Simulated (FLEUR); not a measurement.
## A series of single points on Sb

System: Sb (P2₁/m, 4 atoms in the cell).
Method: Kohn-Sham DFT of a periodic cell, PBEsol, all-electron, no spin polarisation (FLEUR MaX-R8.1 (later development tree)).

The 7 runs differ only in the geometry, by an even scaling of the cell at fixed fractional positions. The structure derives from a Materials Project entry.

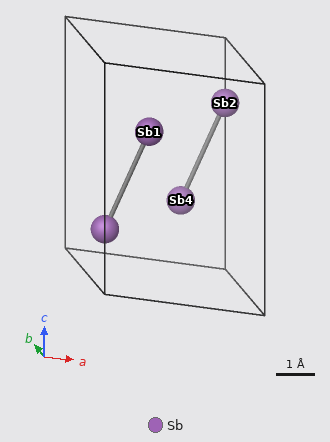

Figure 1. The structure of run 4 (ball-and-stick view of the cell of the calculation, seen slightly off an axis; atoms are numbered from 1 in the order of the input). An atom can appear more than once, as a periodic image.

### Input of run 4
```
<?xml version="1.0" encoding="UTF-8" standalone="no"?>
<fleurInput fleurInputVersion="0.39">
   <comment>
      Sb                                                                                                  
   </comment>
   <calculationSetup>
      <cutoffs Kmax="4.1" Gmax="12.7" GmaxXC="12.7" numbands="0"/>
      <scfLoop itmax="60" minDistance="0.00001" maxIterBroyd="15" imix="Anderson" alpha="0.05" precondParam="0.0" spinf="2.0" sdNocoIR="T"/>
      <coreElectrons ctail="T" frcor="F" kcrel="0" coretail_lmax="0"/>
      <xcFunctional name="PBEs" relativisticCorrections="F"/>
      <magnetism jspins="1"/>
      <soc l_soc="F" theta="0.0" phi="0.0" spav="F"/>
      <expertModes spex="0" secvar="F"/>
      <geometryOptimization l_f="T" forcealpha="1.0" forcemix="BFGS" epsdisp="0.0005" epsforce="0.0002"/>
      <ldaU l_linMix="F" mixParam="0.05" spinf="1.0"/>
   </calculationSetup>
   <cell>
      <bzIntegration valenceElectrons="84.0" mode="hist" fermiSmearingEnergy="0.00183747">
         <kPointListSelection listName="default-1"/>
         <!-- k-points included here -->
         <xi:include xmlns:xi="http://www.w3.org/2001/XInclude" href="kpts.xml"> </xi:include>
      </bzIntegration>
      <!-- symmetry operations included here -->
      <xi:include xmlns:xi="http://www.w3.org/2001/XInclude" href="sym.xml"> </xi:include>
      <bulkLattice scale="1.0">
         <bravaisMatrix>
            <row-1>    8.5561129743514197     0.0000000000000000     0.0000000000000000</row-1>
            <row-2>    0.0000000000000000     8.3546681694690594     0.0000000000000000</row-2>
            <row-3>   -2.4954192523306671     0.0000000000000000    12.0268746816457597</row-3>
         </bravaisMatrix>
      </bulkLattice>
   </cell>
   <atomSpecies>
      <species name="Antimony (Sb)" element="Sb" atomicNumber="51">
         <mtSphere radius="2.48" gridPoints="843" logIncrement="0.015"/>
         <atomicCutoffs lmax="10" lnonsphr="10"/>
         <electronConfig flipSpins="F">
            <coreConfig>(1s1/2) (2s1/2) (2p1/2) (2p3/2) (3s1/2) (3p1/2) (3p3/2) (4s1/2) (3d3/2) (3d5/2)</coreConfig>
            <valenceConfig>(4p1/2) (4p3/2) (5s1/2) (4d3/2) (4d5/2) (5p1/2) (5p3/2)</valenceConfig>
            <stateOccupation state="(5p1/2)" spinUp="0.500000" spinDown="0.500000"/>
            <stateOccupation state="(5p3/2)" spinUp="1.000000" spinDown="1.000000"/>
         </electronConfig>
         <energyParameters s="5" p="5" d="5" f="4"/>
         <lo type="SCLO" l="1" n="4" eDeriv="0"/>
         <lo type="SCLO" l="1" n="4" eDeriv="1"/>
         <lo type="SCLO" l="2" n="4" eDeriv="0"/>
         <lo type="SCLO" l="2" n="4" eDeriv="1"/>
         <lo type="SCLO" l="0" n="5" eDeriv="2"/>
         <lo type="SCLO" l="3" n="4" eDeriv="2"/>
      </species>
   </atomSpecies>
   <atomGroups>
      <atomGroup species="Antimony (Sb)">
         <relPos label="                   1">.3399300000 1.000/4.000 -.3163300000</relPos>
         <relPos label="                   4">-.3399300000 -1.000/4.000 .3163300000</relPos>
         <force calculate="T" relaxXYZ="TTT"/>
      </atomGroup>
      <atomGroup species="Antimony (Sb)">
         <relPos label="                   2">-.0633620000 -1.000/4.000 -.2372420000</relPos>
         <relPos label="                   3">.0633620000 1.000/4.000 .2372420000</relPos>
         <force calculate="T" relaxXYZ="TTT"/>
      </atomGroup>
   </atomGroups>
   <output dos="F" band="F" slice="F">
      <checks vchk="F" cdinf="F"/>
      <bandDOS minEnergy="-.5*Htr" maxEnergy="0.5*Htr" sigma="0.015" storeEVData="T"/>
      <vacuumDOS vacdos="F" integ="F" star="F" nstars="0" locx1="0.0" locy1="0.0" locx2="0.0" locy2="0.0" nstm="0" tworkf="0.0"/>
      <unfoldingBand unfoldBand="F" supercellX="1" supercellY="1" supercellZ="1"/>
      <plotting iplot="0" polar="F">
         <plot TwoD="T" vec1="  1.0  0.0  0.0" vec2="  0.0  1.0  0.0" vec3="  0.0  0.0  1.0" zero="  0.0  0.0  0.0" file="plot"/>
      </plotting>
      <chargeDensitySlicing numkpt="0" minEigenval="0.0" maxEigenval="0.0" nnne="0" pallst="F"/>
      <specialOutput eonly="F"/>
      <moessbauerParams electricFieldGradient="T" isomerShift="T" coreHyperfine="T" valenceHyperfine="T"/>
      <magneticCircularDichroism mcd="F" energyLo="-10.0" energyUp="0.0"/>
   </output>
  <!-- We include the file relax.xml here to enable relaxations (see documentation) -->
  <xi:include xmlns:xi="http://www.w3.org/2001/XInclude" href="relax.xml"> <xi:fallback/> </xi:include>
</fleurInput>
```

Command:
```bash
inpgen -f crystal.txt -profile fastHighL; fleur_MPI
```

Run 3 has the same physical settings and fractional positions; its lattice vectors (Å) are:
```
   4.497312    0.000000    0.000000
   0.000000    4.391427    0.000000
  -1.311656    0.000000    6.321633
```

### Results, with one run withheld

```tsv
run	volume per atom (Å³)	free energy per atom, from the lowest run given (meV)
1	29.938	0.88
2	30.575	0.00
3	31.212	?
4	31.849	11.04
5	32.486	22.07
6	33.123	36.24
7	33.760	53.18
```

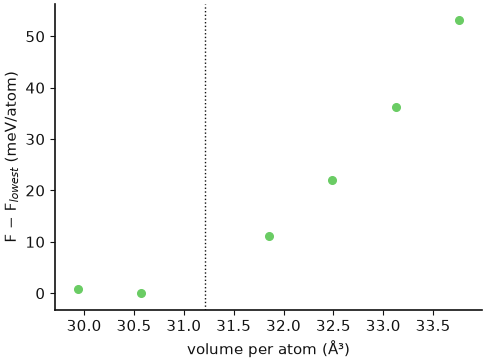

Figure 2. Free energy per atom of the runs given; the dotted line marks run 3.

Fit the runs given and predict run 3.

A cubic polynomial in V^(−2/3) (the Birch–Murnaghan form), fitted to the 6 runs given, misses them by at most 0.01 meV per atom. With x = V^(−2/3) − 0.09940 Å⁻², it reads F = 11.95 − 7305.4 x + 1.0858e+06 x² + 2.9122e+06 x³ (meV per atom). At run 3 it gives 3.54 meV per atom, and the run itself gives 3.53. The fit has its minimum at 30.375 Å³ per atom, where V d²F/dV² gives 55.1 GPa. Cell shape and fractional positions are held, so this is the stiffness under even scaling; the relaxed bulk modulus wasn't computed.

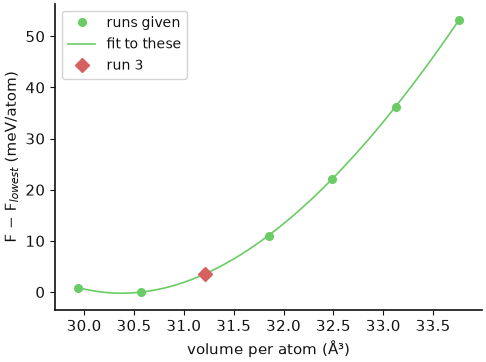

Figure 3. The fit and the withheld run.

### Output (run 3)
```
Welcome to FLEUR        (www.flapw.de)
      MaX-Release 8.1          (www.max-centre.eu)

 ========== k-point set info ==========
 Selected k-point list: default-1
 k-point list type: mesh
 6 x 6 x 4
 Number of k points: 56

 ------------Calculation Setup---------------------------
 Number of MPI-tasks      :            1
 Number of PE/node        :            1
 Number of OMP-threads    :            1
 Most efficient MPI parallelization for:
           1           2           4           7           8          14          28          56
 Additional eigenvalue parallelization possible
 Number of basis functions:         1167
 Approximate size of matrices (H+S) per k-point:         0.020 GB
 --------------------------------------------------------

 Iteration:     1   Distance:       5.07703141 me/bohr^3

 Iteration:     2   Distance:       4.73120467 me/bohr^3

 Iteration:     3   Distance:       2.22079013 me/bohr^3

 Iteration:     4   Distance:       0.87063841 me/bohr^3

 Iteration:     5   Distance:       0.80417533 me/bohr^3

 Iteration:     6   Distance:       0.20139570 me/bohr^3

 Iteration:     7   Distance:       0.06011776 me/bohr^3

 Iteration:     8   Distance:       0.05046048 me/bohr^3

 Iteration:     9   Distance:       0.01405280 me/bohr^3

 Iteration:    10   Distance:       0.00376890 me/bohr^3

 Iteration:    11   Distance:       0.00248886 me/bohr^3

 Iteration:    12   Distance:       0.00040458 me/bohr^3

 Iteration:    13   Distance:       0.00014989 me/bohr^3

 Iteration:    14   Distance:       0.00005812 me/bohr^3

 Iteration:    15   Distance:       0.00000973 me/bohr^3

 ********************************************************************
 Run finished successfully
 Stop message:
   all done
 ********************************************************************
```

Wall-clock times with 4 atoms in the input: PBEsol equation of state (6 runs), 9.9 to 12 min each; PBEsol single point, 15 min. They ran on one thread of Arm Neoverse V2. This isn't a like-for-like benchmark. The hosts were shared with other jobs, which can slow a run.
